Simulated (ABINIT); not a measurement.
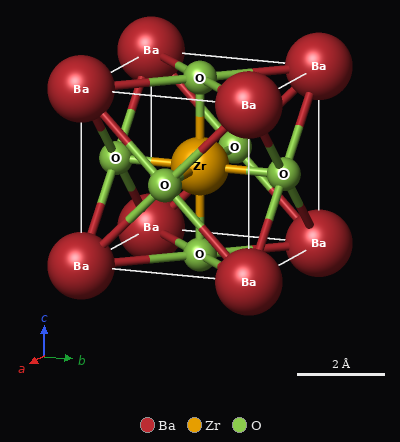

Figure 1. The structure as given in the input (ball-and-stick view of the cell of the calculation, seen slightly off an axis). An atom can appear more than once, as a periodic image.

**Oneshot calculation, with input and output: BaZrO₃ (part 1 of 3)**

The run: oneshot calculation of BaZrO₃ (Pm-3m, 5 atoms in the cell). Method and program: Kohn-Sham DFT of a periodic cell, PBE, PseudoDojo NC SR PBE v0.4.1 standard, no spin polarisation (ABINIT 10.8.3).

The structure derives from an entry of the Crystallography Open Database.

**Log**
```
.Version 10.8.3 of ABINIT
 DATASET    1 : space group Pm -3 m (#221); Bravais cP (primitive cubic)
================================================================================
 Values of the parameters that define the memory need for DATASET  1.
     intxc =       0    ionmov =       0      iscf =       7    lmnmax =       6
     lnmax =       6     mgfft =      45  mpssoang =       3    mqgrid =    3001
     natom =       5  nloc_mem =       1    nspden =       1   nspinor =       1
    nsppol =       1      nsym =      48    n1xccc =    2501    ntypat =       3
    occopt =       1   xclevel =       2
       mpw =        4945          nfft =       91125          nkpt =          10
================================================================================
================================================================================

 DATASET    2 : space group Pm -3 m (#221); Bravais cP (primitive cubic)
================================================================================
 Values of the parameters that define the memory need for DATASET  2.
     intxc =       0    ionmov =       0      iscf =      -2    lmnmax =       6
     lnmax =       6     mgfft =      45  mpssoang =       3    mqgrid =    3001
     natom =       5  nloc_mem =       1    nspden =       1   nspinor =       1
    nsppol =       1      nsym =      48    n1xccc =    2501    ntypat =       3
    occopt =       1   xclevel =       2
       mpw =        4945          nfft =       91125          nkpt =          10
================================================================================
================================================================================

 DATASET    3 : space group Pm -3 m (#221); Bravais cP (primitive cubic)
================================================================================
 Values of the parameters that define the memory need for DATASET  3.
     intxc =       0    ionmov =       0      iscf =       7    lmnmax =       6
     lnmax =       6     mgfft =      45  mpssoang =       3    mqgrid =    3001
     natom =       5  nloc_mem =       1    nspden =       1   nspinor =       1
    nsppol =       1      nsym =      48    n1xccc =    2501    ntypat =       3
    occopt =       1   xclevel =       0
       mpw =        4945          nfft =       91125          nkpt =          10
================================================================================
================================================================================

--------------------------------------------------------------------------------
------------- Echo of variables that govern the present computation ------------
--------------------------------------------------------------------------------
 -outvars: echo values of preprocessed input variables --------
            acell      7.9204847006E+00  7.9204847006E+00  7.9204847006E+00 Bohr
              amu      1.37327000E+02  9.12240000E+01  1.59994000E+01
           diemac      6.00000000E+00
             ecut      3.50000000E+01 Hartree
         ecutsigx1     0.00000000E+00 Hartree
         ecutsigx2     0.00000000E+00 Hartree
         ecutsigx3     3.50000000E+01 Hartree
          ecutwfn1     0.00000000E+00 Hartree
          ecutwfn2     0.00000000E+00 Hartree
          ecutwfn3     3.50000000E+01 Hartree
            fftgw1         21
            fftgw2         21
            fftgw3          1
           getden1          0
           getden2          1
           getden3          1
           getwfk1          0
           getwfk2          0
           getwfk3          2
        gwcalctyp1          0
        gwcalctyp2          0
        gwcalctyp3          5
       gw_qprange1          0
       gw_qprange2          0
       gw_qprange3          2
             iscf1          7
             iscf2         -2
             iscf3          7
              ixc          11
        ixc_sigma1          1
        ixc_sigma2          1
        ixc_sigma3         40
           jdtset        1    2    3
                       outvar_i_n : Printing only first  50 k-points.
         kptrlatt        4    0    0      0    4    0      0    0    4
          kptrlen      3.16819388E+01
            natom           5
            nband1         20
            nband2         32
            nband3         28
          nbandhf          20
           nbdbuf1          0
           nbdbuf2          4
           nbdbuf3          0
           ndtset           3
            ngfft          45      45      45
             nkpt          10
           nkpthf          64
          npwsigx1          0
          npwsigx2          0
          npwsigx3       4945
            nstep1         80
            nstep2        120
            nstep3         80
             nsym          48
           ntypat           3
        optdriver1          0
        optdriver2          0
        optdriver3          4
           prtden1          1
           prtden2          0
           prtden3          1
        prtebands           0
           prteig           0
            prtwf1          0
            prtwf2          1
            prtwf3          1
          spgroup         221
           tolvrs1     1.00000000E-12
           tolvrs2     0.00000000E+00
           tolvrs3     0.00000000E+00
           tolwfr1     0.00000000E+00
           tolwfr2     1.00000000E-12
           tolwfr3     0.00000000E+00
            typat      1  2  3  3  3
          usefock1          0
          usefock2          0
          usefock3          1
           xangst      0.0000000000E+00  0.0000000000E+00  0.0000000000E+00
                       2.0956700000E+00  2.0956700000E+00  2.0956700000E+00
                       2.0956700000E+00  2.0956700000E+00  0.0000000000E+00
                       2.0956700000E+00  0.0000000000E+00  2.0956700000E+00
                       0.0000000000E+00  2.0956700000E+00  2.0956700000E+00
            xcart      0.0000000000E+00  0.0000000000E+00  0.0000000000E+00
                       3.9602423503E+00  3.9602423503E+00  3.9602423503E+00
                       3.9602423503E+00  3.9602423503E+00  0.0000000000E+00
                       3.9602423503E+00  0.0000000000E+00  3.9602423503E+00
                       0.0000000000E+00  3.9602423503E+00  3.9602423503E+00
             xred      0.0000000000E+00  0.0000000000E+00  0.0000000000E+00
                       5.0000000000E-01  5.0000000000E-01  5.0000000000E-01
                       5.0000000000E-01  5.0000000000E-01  0.0000000000E+00
                       5.0000000000E-01  0.0000000000E+00  5.0000000000E-01
                       0.0000000000E+00  5.0000000000E-01  5.0000000000E-01
            znucl       56.00000   40.00000    8.00000

================================================================================

 chkinp: Checking input parameters for consistency, jdtset=   1.

 chkinp: Checking input parameters for consistency, jdtset=   2.

 chkinp: Checking input parameters for consistency, jdtset=   3.

================================================================================
== DATASET  1 ==================================================================

--- !DatasetInfo
iteration_state: {dtset: 1, }
dimensions: {natom: 5, nkpt: 10, mband: 20, nsppol: 1, nspinor: 1, nspden: 1, mpw: 4945, }
cutoff_energies: {ecut:  35.0, pawecutdg:  -1.0, }
electrons: {nelect:   4.00000000E+01, charge:   0.00000000E+00, occopt:   1.00000000E+00, tsmear:   1.00000000E-02, }
meta: {optdriver: 0, ionmov: 0, optcell: 0, iscf: 7, paral_kgb: 0, }
...

 Exchange-correlation functional for the present dataset will be:
  GGA: Perdew-Burke-Ernzerhof functional - ixc=11
  J.P.Perdew, K.Burke, M.Ernzerhof, PRL 77, 3865 (1996)

 Real(R)+Recip(G) space primitive vectors, cartesian coordinates (Bohr,Bohr^-1):
 R(1)=  7.9204847  0.0000000  0.0000000  G(1)=  0.1262549  0.0000000  0.0000000
 R(2)=  0.0000000  7.9204847  0.0000000  G(2)=  0.0000000  0.1262549  0.0000000
 R(3)=  0.0000000  0.0000000  7.9204847  G(3)=  0.0000000  0.0000000  0.1262549
 Unit cell volume ucvol=  4.9688430E+02 bohr^3
 Angles (23,13,12)=  9.00000000E+01  9.00000000E+01  9.00000000E+01 degrees

 getcut: wavevector=  0.0000  0.0000  0.0000  ngfft=  45  45  45
         ecut(hartree)=     35.000   => boxcut(ratio)=   2.08594

--- Pseudopotential description ------------------------------------------------
- pspini: atom type   1  psp file is ./Ba.upf
  56.00000  10.00000  171031                  znucl, zion, pspdat
12 -101130 2 -1 1958                          pspcod,pspxc,lmax,lloc,mmax
     nproj     2     2     2

- pspini: atom type   2  psp file is ./Zr.upf
  40.00000  12.00000  171031                  znucl, zion, pspdat
12 -101130 2 -1 1622                          pspcod,pspxc,lmax,lloc,mmax
     nproj     2     2     2

- pspini: atom type   3  psp file is ./O.upf
   8.00000   6.00000  171031                  znucl, zion, pspdat
12 -101130 2 -1 936                           pspcod,pspxc,lmax,lloc,mmax
     nproj     2     2     1

   2.56546439E+03                                ecore*ucvol(ha*bohr**3)
--------------------------------------------------------------------------------

================================================================================

--- !BeginCycle
iteration_state: {dtset: 1, }
solver: {iscf: 7, nstep: 80, nline: 4, wfoptalg: 0, }
tolerances: {tolvrs: 1.00E-12, }
...

     iter   Etot(hartree)      deltaE(h)  residm     vres2
 ETOT  1  -128.18747096439    -1.282E+02 2.157E-01 6.366E+02
 ETOT  2  -128.49640019525    -3.089E-01 5.243E-03 4.677E+02
 ETOT  3  -128.64764555036    -1.512E-01 2.481E-03 1.149E+02
 ETOT  4  -128.68218394814    -3.454E-02 2.999E-04 3.823E+00
 ETOT  5  -128.68297441997    -7.905E-04 1.420E-05 1.090E+00
 ETOT  6  -128.68328608914    -3.117E-04 2.040E-06 1.191E-02
 ETOT  7  -128.68329024051    -4.151E-06 2.248E-07 1.375E-03
 ETOT  8  -128.68329041063    -1.701E-07 1.331E-08 2.612E-04
 ETOT  9  -128.68329051011    -9.948E-08 1.904E-09 5.719E-07
 ETOT 10  -128.68329051078    -6.700E-10 3.260E-10 7.697E-08
 ETOT 11  -128.68329051081    -2.180E-11 2.581E-11 5.579E-08
 ETOT 12  -128.68329051083    -2.143E-11 2.393E-12 1.724E-09
 ETOT 13  -128.68329051083    -3.126E-12 3.997E-13 3.318E-11
 ETOT 14  -128.68329051083     3.496E-12 4.511E-14 6.037E-12
 ETOT 15  -128.68329051082     1.279E-12 5.143E-15 1.199E-12
 ETOT 16  -128.68329051083    -8.811E-13 5.578E-16 1.616E-14

 At SCF step   16       vres2   =  1.62E-14 < tolvrs=  1.00E-12 =>converged.

 Cartesian components of stress tensor (hartree/bohr^3)
  sigma(1 1)= -1.07967816E-04  sigma(3 2)=  0.00000000E+00
  sigma(2 2)= -1.07967816E-04  sigma(3 1)=  0.00000000E+00
  sigma(3 3)= -1.07967816E-04  sigma(2 1)=  0.00000000E+00

--- !ResultsGS
iteration_state: {dtset: 1, }
comment   : Summary of ground state results
lattice_vectors:
- [  7.9204847,   0.0000000,   0.0000000, ]
- [  0.0000000,   7.9204847,   0.0000000, ]
- [  0.0000000,   0.0000000,   7.9204847, ]
lattice_lengths: [   7.92048,    7.92048,    7.92048, ]
lattice_angles: [ 90.000,  90.000,  90.000, ] # degrees, (23, 13, 12)
lattice_volume:   4.9688430E+02
convergence: {deltae: -8.811E-13, res2:  1.616E-14, residm:  5.578E-16, diffor: null, }
etotal    :  -1.28683291E+02
entropy   :   0.00000000E+00
fermie    :   2.36030230E-01
cartesian_stress_tensor: # hartree/bohr^3
- [ -1.07967816E-04,   0.00000000E+00,   0.00000000E+00, ]
- [  0.00000000E+00,  -1.07967816E-04,   0.00000000E+00, ]
- [  0.00000000E+00,   0.00000000E+00,  -1.07967816E-04, ]
pressure_GPa:   3.1765E+00
xred      :
- [  0.0000E+00,   0.0000E+00,   0.0000E+00, Ba]
- [  5.0000E-01,   5.0000E-01,   5.0000E-01, Zr]
- [  5.0000E-01,   5.0000E-01,   0.0000E+00,  O]
- [  5.0000E-01,   0.0000E+00,   5.0000E-01,  O]
- [  0.0000E+00,   5.0000E-01,   5.0000E-01,  O]
cartesian_forces: # hartree/bohr
- [ -0.00000000E+00,  -0.00000000E+00,  -0.00000000E+00, ]
- [ -0.00000000E+00,  -0.00000000E+00,  -0.00000000E+00, ]
- [ -0.00000000E+00,  -0.00000000E+00,  -0.00000000E+00, ]
- [ -0.00000000E+00,  -0.00000000E+00,  -0.00000000E+00, ]
- [ -0.00000000E+00,  -0.00000000E+00,  -0.00000000E+00, ]
force_length_stats: {min:   0.00000000E+00, max:   0.00000000E+00, mean:   0.00000000E+00, }
...

 Integrated electronic density in atomic spheres:
 ------------------------------------------------
 Atom  Sphere_radius  Integrated_density
    1        2.00000          5.27664837
    2        2.00000          8.30526399
    3        2.00000          6.24476892
    4        2.00000          6.24476892
    5        2.00000          6.24476892
================================================================================

 ----iterations are completed or convergence reached----

 Mean square residual over all n,k,spin=   78.486E-19; max=  55.781E-17
 reduced coordinates (array xred) for    5 atoms
       0.000000000000      0.000000000000      0.000000000000
       0.500000000000      0.500000000000      0.500000000000
       0.500000000000      0.500000000000      0.000000000000
       0.500000000000      0.000000000000      0.500000000000
       0.000000000000      0.500000000000      0.500000000000
 rms dE/dt=  0.0000E+00; max dE/dt=  0.0000E+00; dE/dt below (all hartree)
    1       0.000000000000      0.000000000000      0.000000000000
    2       0.000000000000      0.000000000000      0.000000000000
    3       0.000000000000      0.000000000000      0.000000000000
    4       0.000000000000      0.000000000000      0.000000000000
    5       0.000000000000      0.000000000000      0.000000000000

 cartesian coordinates (angstrom) at end:
    1      0.00000000000000     0.00000000000000     0.00000000000000
    2      2.09567000000000     2.09567000000000     2.09567000000000
    3      2.09567000000000     2.09567000000000     0.00000000000000
    4      2.09567000000000     0.00000000000000     2.09567000000000
    5      0.00000000000000     2.09567000000000     2.09567000000000

 cartesian forces (hartree/bohr) at end:
    1     -0.00000000000000    -0.00000000000000    -0.00000000000000
    2     -0.00000000000000    -0.00000000000000    -0.00000000000000
    3     -0.00000000000000    -0.00000000000000    -0.00000000000000
    4     -0.00000000000000    -0.00000000000000    -0.00000000000000
    5     -0.00000000000000    -0.00000000000000    -0.00000000000000
 frms,max,avg= 0.0000000E+00 0.0000000E+00   0.000E+00  0.000E+00  0.000E+00 h/b

 cartesian forces (eV/Angstrom) at end:
    1     -0.00000000000000    -0.00000000000000    -0.00000000000000
    2     -0.00000000000000    -0.00000000000000    -0.00000000000000
    3     -0.00000000000000    -0.00000000000000    -0.00000000000000
    4     -0.00000000000000    -0.00000000000000    -0.00000000000000
    5     -0.00000000000000    -0.00000000000000    -0.00000000000000
 frms,max,avg= 0.0000000E+00 0.0000000E+00   0.000E+00  0.000E+00  0.000E+00 e/A
 length scales=  7.920484700562  7.920484700562  7.920484700562 bohr
              =  4.191340000000  4.191340000000  4.191340000000 angstroms
 Fermi (or HOMO) energy (hartree) =   0.23603   Average Vxc (hartree)=  -0.40394
 Eigenvalues (hartree) for nkpt=  10  k points:
 kpt#   1, nband= 20, wtk=  0.01563, kpt=  0.0000  0.0000  0.0000 (reduced coord)
  -1.49175   -0.69310   -0.68932   -0.68932   -0.68932   -0.36309   -0.35276   -0.35276
  -0.14634   -0.14634   -0.14634    0.18306    0.18306    0.18306    0.19991    0.19991
   0.19991    0.22832    0.22832    0.22832
 prteigrs : prtvol=0 or 1, do not print more k-points.

--- !EnergyTerms
iteration_state     : {dtset: 1, }
comment             : Components of total free energy in Hartree
kinetic             :  5.41863231602913E+01
hartree             :  2.48106624689619E+01
xc                  : -2.94073147453202E+01
Ewald energy        : -9.89944784172203E+01
psp_core            :  5.16310209714224E+00
local_psp           : -8.55941107661794E+01
non_local_psp       :  1.15252569149877E+00
total_energy        : -1.28683290510826E+02
total_energy_eV     : -3.50165072149386E+03
band_energy         : -8.38837240786642E+00
...

 Cartesian components of stress tensor (hartree/bohr^3)
  sigma(1 1)= -1.07967816E-04  sigma(3 2)=  0.00000000E+00
  sigma(2 2)= -1.07967816E-04  sigma(3 1)=  0.00000000E+00
  sigma(3 3)= -1.07967816E-04  sigma(2 1)=  0.00000000E+00

-Cartesian components of stress tensor (GPa)         [Pressure=  3.1765E+00 GPa]
- sigma(1 1)= -3.17652283E+00  sigma(3 2)=  0.00000000E+00
- sigma(2 2)= -3.17652283E+00  sigma(3 1)=  0.00000000E+00
- sigma(3 3)= -3.17652283E+00  sigma(2 1)=  0.00000000E+00

================================================================================
== DATASET  2 ==================================================================

--- !DatasetInfo
iteration_state: {dtset: 2, }
dimensions: {natom: 5, nkpt: 10, mband: 32, nsppol: 1, nspinor: 1, nspden: 1, mpw: 4945, }
cutoff_energies: {ecut:  35.0, pawecutdg:  -1.0, }
electrons: {nelect:   4.00000000E+01, charge:   0.00000000E+00, occopt:   1.00000000E+00, tsmear:   1.00000000E-02, }
meta: {optdriver: 0, ionmov: 0, optcell: 0, iscf: -2, paral_kgb: 0, }
...

 mkfilename : getden/=0, take file _DEN from output of DATASET   1.

 Exchange-correlation functional for the present dataset will be:
  GGA: Perdew-Burke-Ernzerhof functional - ixc=11
  J.P.Perdew, K.Burke, M.Ernzerhof, PRL 77, 3865 (1996)

 Real(R)+Recip(G) space primitive vectors, cartesian coordinates (Bohr,Bohr^-1):
 R(1)=  7.9204847  0.0000000  0.0000000  G(1)=  0.1262549  0.0000000  0.0000000
 R(2)=  0.0000000  7.9204847  0.0000000  G(2)=  0.0000000  0.1262549  0.0000000
 R(3)=  0.0000000  0.0000000  7.9204847  G(3)=  0.0000000  0.0000000  0.1262549
 Unit cell volume ucvol=  4.9688430E+02 bohr^3
 Angles (23,13,12)=  9.00000000E+01  9.00000000E+01  9.00000000E+01 degrees
```

Time and hardware: a run of the ABINIT calculation behind this (5 atoms in its input) took 46 s of wall time on 4 MPI ranks of Arm Neoverse V1. Launch command: `mpirun --bind-to none -np 4 abinit run.abi > log 2>&1`. The host was shared with other jobs.
